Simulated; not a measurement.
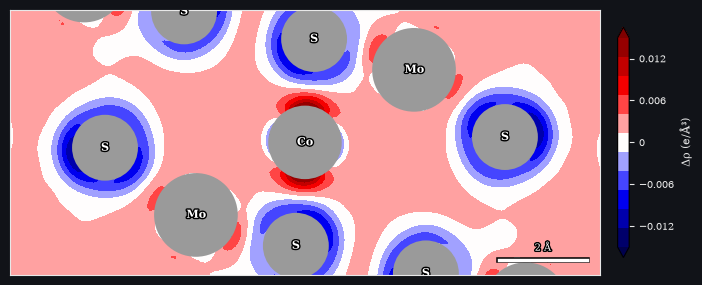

CoMo2S4: difference of two self-consistent densities at the same geometry, ρ(PBEsol) − ρ(PBE), on the (010) plane of the conventional cell. Grey discs cover the cores, where the PAW densities can't be compared. Cores are masked to 0.8 Å (Co), 1.0 Å (Mo) and 0.7 Å (S).

Space group C2/m; not relaxed (largest force 0.5 eV/Å); spin-polarised.

Both runs: unnamed code, scalar-relativistic, plane waves and PAW, same cutoff, k-points and PAW files (made with PBE).

Question: What differs between the two levels of theory?

Answer: Against PBE, and outside the masked cores, the largest gain lies at the edge of the masked core of Co, and the largest loss lies at the edge of the masked core of S. Bader charges are Co +0.69, Mo +1.19 and S −0.81 to −0.72 e with PBE and Co +0.65, Mo +1.15 and S −0.77 to −0.70 e with PBEsol. At this volume the pressure is −1 GPa with PBE and −7 GPa with PBEsol. The integrated |spin density| goes from 1.9 to 1.8 μB in the cell of the calculation, and part of the map comes from this change.

Run times: 2.8 min (PBEsol) and 2.8 min (base cell), on 2 threads of Arm Neoverse N1, on a shared host.
